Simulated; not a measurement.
SiC: single-point calculation (part 2 of 2)

SiC (32 atoms in the cell); DFT HSE06, scalar-relativistic, plane waves, PAW, no spin polarisation; cutoff 420 eV, 2×2×2 k-mesh, Gaussian smearing of 0.01 eV. The structure derives from a Materials Project entry. It belongs to a series of runs on one base structure; here: the perfect crystal in a cell of 32 atoms.

Output, continued:
```
--- Forces (eV/Å), atoms counted from 1 ---
  atom   1  Si     0.00000000    -0.00000000     0.03812285
  atom   2  Si    -0.00000000    -0.00000000     0.03812285
  atom   3  Si     0.00000000    -0.00000000     0.03812285
  atom   4  Si    -0.00000000    -0.00000000     0.03812285
  atom   5  Si     0.00000000     0.00000000     0.03812285
  atom   6  Si    -0.00000000     0.00000000     0.03812285
  atom   7  Si    -0.00000000    -0.00000000     0.03812285
  atom   8  Si     0.00000000     0.00000000     0.03812285
  atom   9  Si     0.00000000     0.00000000     0.03796658
  atom  10  Si     0.00000000     0.00000000     0.03796658
  atom  11  Si     0.00000000     0.00000000     0.03796658
  atom  12  Si     0.00000000     0.00000000     0.03796658
  atom  13  Si    -0.00000000     0.00000000     0.03796658
  atom  14  Si    -0.00000000    -0.00000000     0.03796658
  atom  15  Si    -0.00000000     0.00000000     0.03796658
  atom  16  Si    -0.00000000     0.00000000     0.03796658
  atom  17  C     -0.00000000     0.00000000    -0.04196192
  atom  18  C     -0.00000000    -0.00000000    -0.04196192
  atom  19  C     -0.00000000    -0.00000000    -0.04196192
  atom  20  C     -0.00000000     0.00000000    -0.04196192
  atom  21  C      0.00000000     0.00000000    -0.04196192
  atom  22  C      0.00000000     0.00000000    -0.04196192
  atom  23  C     -0.00000000    -0.00000000    -0.04196192
  atom  24  C      0.00000000     0.00000000    -0.04196192
  atom  25  C     -0.00000000     0.00000000    -0.03411468
  atom  26  C     -0.00000000    -0.00000000    -0.03411468
  atom  27  C     -0.00000000     0.00000000    -0.03411468
  atom  28  C     -0.00000000    -0.00000000    -0.03411468
  atom  29  C      0.00000000    -0.00000000    -0.03411468
  atom  30  C      0.00000000    -0.00000000    -0.03411468
  atom  31  C      0.00000000    -0.00000000    -0.03411468
  atom  32  C      0.00000000    -0.00000000    -0.03411468
  max |Σ_I F_I| component: 1.03e-4 eV/Å
--- Stress (GPa, compression-positive) ---
        0.610814       0.000000      -0.000000
       -0.000000       0.610814      -0.000000
        0.000000      -0.000000      -0.680410
  P = ⅓ Tr σ = 0.1804 GPa (1.804 kbar)
--- Band table (eV) ---
  k-point 0: bands = ["-8.0690", "-6.7813", "-6.7457", "-4.3496", "-4.3496", "-4.3496", "-4.1914", "-3.7642", "-3.7642", "-3.7642", "-3.5001", "-3.5001", "-3.5001", "-2.7062", "-2.7062", "-2.7062", "-0.4202", "-0.3409", "-0.3409", "-0.3409", "-0.0012", "-0.0012", "-0.0012", "1.3197", "1.3197", "1.3197", "1.7745", "1.7745", "1.7745", "3.6925", "3.6925", "3.6925", "4.2452", "4.2929", "4.5970", "4.5970", "4.5970", "5.4463", "5.4463", "5.4463", "6.4102", "6.4102", "6.4102", "6.4322", "6.4322", "6.4322", "6.6217", "6.6217", "6.6217", "7.3371", "7.3371", "7.3371", "7.7194", "7.7194", "7.8007", "7.8007", "7.8007", "8.2291", "8.2291", "8.3932", "8.3932", "9.0136", "9.0361", "9.0361", "12.1884", "12.1884", "12.1884", "12.3444", "12.3444", "12.3444", "14.3452", "14.3452", "14.3452", "14.9332", "14.9332", "14.9332", "15.3759", "15.4824", "15.4824", "15.4824", "15.9842", "15.9957", "15.9957", "15.9957", "16.6594", "16.6961", "17.3080", "17.3080", "17.3082", "17.3082", "17.4860", "17.4860", "17.4860", "17.7880", "17.9391", "17.9391"]
  k-point 1: bands = ["-7.7363", "-7.7363", "-5.2874", "-5.2874", "-4.1502", "-4.1502", "-4.1502", "-4.1502", "-4.1502", "-4.1502", "-3.0440", "-3.0440", "-3.0440", "-3.0440", "-3.0440", "-3.0440", "0.1725", "0.1725", "0.1725", "0.1725", "0.1725", "0.1725", "0.9521", "0.9521", "0.9521", "0.9521", "0.9521", "0.9521", "1.2294", "1.2294", "4.8741", "4.8741", "4.8741", "4.8741", "4.8741", "4.8741", "5.7056", "5.7056", "5.7056", "5.7056", "5.7056", "5.7056", "6.3633", "6.3633", "6.3633", "6.3633", "6.3633", "6.3633", "7.3294", "7.3294", "7.3294", "7.3294", "7.3294", "7.3294", "7.3889", "7.3889", "7.8790", "7.8790", "7.8790", "7.8790", "8.8087", "8.8087", "8.8087", "8.8087", "12.6314", "12.6314", "12.6314", "12.6314", "12.6314", "12.6314", "14.3215", "14.3215", "14.3215", "14.3215", "14.3215", "14.3215", "15.5945", "15.5945", "16.3887", "16.3887", "16.3887", "16.3887", "16.3887", "16.3887", "17.1432", "17.1432", "17.3950", "17.3950", "17.3950", "17.3950", "17.6071", "17.6071", "17.6071", "17.6071", "17.6071", "17.6071"]
  k-point 2: bands = ["-6.9050", "-6.9050", "-5.6663", "-5.6663", "-5.6229", "-5.6229", "-4.7884", "-4.7884", "-3.7872", "-3.7872", "-3.7194", "-3.7194", "-3.2669", "-3.2669", "-2.3761", "-2.3761", "0.6046", "0.6046", "1.0703", "1.0703", "1.2622", "1.2622", "1.5004", "1.5004", "2.5688", "2.5688", "3.2085", "3.2085", "3.2380", "3.2380", "3.4206", "3.4206", "3.6385", "3.6385", "4.0124", "4.0124", "4.0154", "4.0154", "5.0101", "5.0101", "5.4543", "5.4543", "5.6057", "5.6057", "5.7132", "5.7132", "6.2186", "6.2186", "6.2226", "6.2226", "6.3402", "6.3402", "6.7585", "6.7585", "6.9027", "6.9027", "7.2106", "7.2106", "7.2493", "7.2493", "8.1693", "8.1693", "8.4376", "8.4376", "13.7067", "13.7067", "13.8788", "13.8788", "14.4163", "14.4163", "14.5978", "14.5978", "14.9712", "14.9712", "15.2637", "15.2637", "16.3740", "16.3740", "16.7003", "16.7003", "17.0286", "17.0286", "17.0487", "17.0487", "18.0828", "18.0828", "18.1046", "18.1046", "18.1194", "18.1194", "18.1593", "18.1593", "18.4535", "18.4535", "18.8898", "18.8898"]
  k-point 3: bands = ["-6.5824", "-6.5824", "-6.5824", "-6.5824", "-4.5127", "-4.5127", "-4.5127", "-4.5127", "-4.2499", "-4.2499", "-4.2499", "-4.2499", "-2.8173", "-2.8173", "-2.8173", "-2.8173", "0.9851", "0.9851", "0.9851", "0.9851", "1.8644", "1.8644", "1.8644", "1.8644", "1.9996", "1.9996", "1.9996", "1.9996", "3.8593", "3.8593", "3.8593", "3.8593", "3.9765", "3.9765", "3.9765", "3.9765", "4.4543", "4.4543", "4.4543", "4.4543", "5.1708", "5.1708", "5.1708", "5.1708", "5.2368", "5.2368", "5.2368", "5.2368", "6.5790", "6.5790", "6.5790", "6.5790", "7.2496", "7.2496", "7.2496", "7.2496", "7.6722", "7.6722", "7.6722", "7.6722", "8.0339", "8.0339", "8.0339", "8.0339", "13.9576", "13.9576", "13.9576", "13.9576", "14.0587", "14.0587", "14.0587", "14.0587", "15.7913", "15.7913", "15.7913", "15.7913", "15.9707", "15.9707", "15.9707", "15.9707", "17.1045", "17.1045", "17.1045", "17.1045", "17.2494", "17.2494", "17.2494", "17.2494", "18.8064", "18.8064", "18.8064", "18.8064", "18.8478", "18.8478", "18.8478", "18.8478"]
```

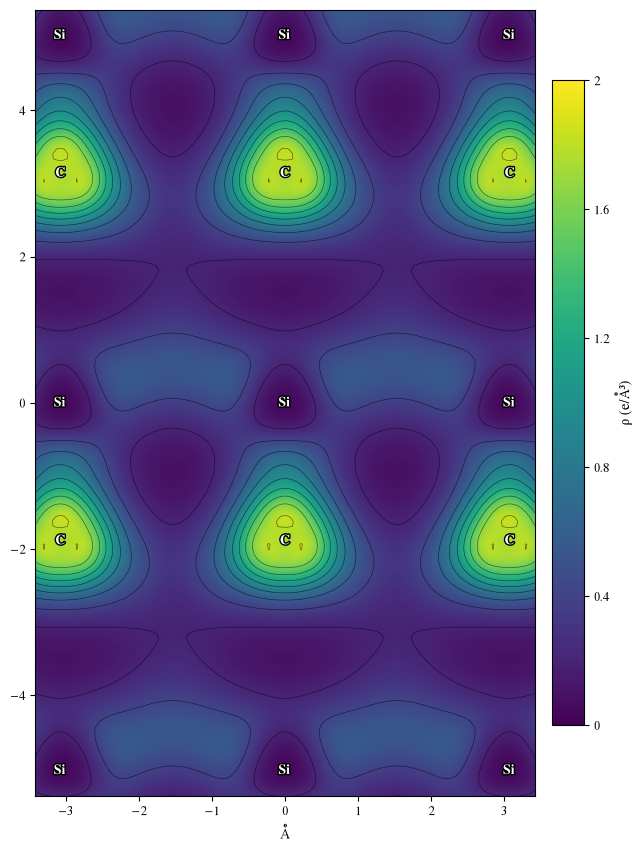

Fig. 1: Valence charge density (pseudo) on the (010) plane of the calculation cell. The section cuts through Si and C sites. Si–C (1.89 Å): the density is about 0.9 e/Å³ at the midpoint. Away from the nuclei the density in this plane falls to 0.09 e/Å³ at its lowest. The plotted fields are those of the smooth pseudo-waves, so they aren't physical inside the PAW spheres.

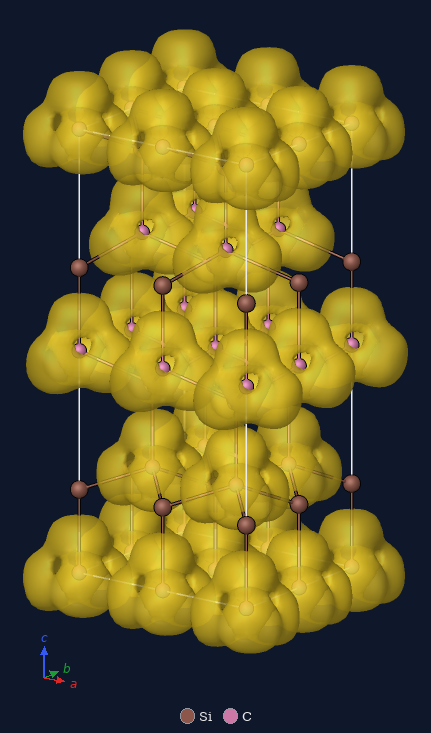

Fig. 2: Isosurface of the electron localisation function at 0.7 (yellow), seen slightly off an axis. Core shells and regions of very low density are left out. Sticks mark near contacts. The outline is the calculation cell.

Results in brief:

| quantity | value |
| --- | --- |
| outcome | converged |
| space group (tolerance 0.01 Å) | P6₃mc (186) |
| electrons treated | 128 |
| free energy | −14203.7471 eV |
| Fermi energy | 10.612 eV |
| gap on the k-point mesh | 3.15 eV |
| pressure | 0.18 GPa |
| largest force (length of the vector) | 0.042 eV/Å |
| hardware | 8 threads of AMD EPYC (Zen 5), 64 GiB of memory available, shared host |
| wall time | 12 s (CPU time 84 s) |
| peak memory | 3.2 GiB |

Remarks:

Warnings of the run: the exchange loop's threshold is looser than advised for the stress; the SCF threshold is looser than advised for the printed stress.
